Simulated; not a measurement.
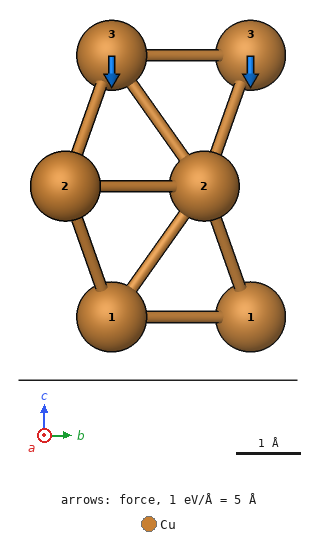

Starting geometry of a slab of composition Cu (cut from the P6_3/mmc phase) with the computed forces as blue arrows. The picture is a ball-and-stick view of the 3 × 2 repeat of the cell, outlined in the plane, without the vacuum, seen along the a axis.

Case: clean slab, lower half held. The slab is the (0 0 1) face of Cu. 1 atoms are held fixed.

These are results of DFT r2SCAN, scalar-relativistic, plane waves, PAW, not measurements. (plane-wave cutoff 500 eV; k-point mesh 12 × 12 × 1; occupations gaussian; smearing width 0.1 eV; no spin polarisation; dipole correction; atoms relaxed in a fixed cell; force threshold 0.03 eV/Å; at most 70 steps)

> What follows when this structure is relaxed?

It isn't relaxed: the largest force vector, on Cu3, is 0.11 eV/Å. The atoms end up moving mostly along the starting forces (cosine between the two patterns 0.89). The atom that moves furthest is Cu3 (0.061 Å along the normal (−c)). The cell stays as it was. Among the contacts that change: Cu1–Cu2 2.530 → 2.505 Å. After 2 geometry steps the energy has fallen by 3.1 meV per cell of the calculation. Largest force component: 0.11 eV/Å at the start, 0.0078 eV/Å at the end.

Run time: a run of the r2SCAN relaxation behind this (3 atoms in its input) needed 1.8 min of wall time on 2 threads of Intel Xeon at 2.5 GHz (Skylake/Cascade Lake), with a peak memory of 0.67 GiB. Launch command: `dft run input.yaml --threads 2 --pin off --max-ram 5120MiB --backend cpu --events-out ev --progress --plain --runs-dir out`. The host was shared, so the time is rough. The program was a development build.
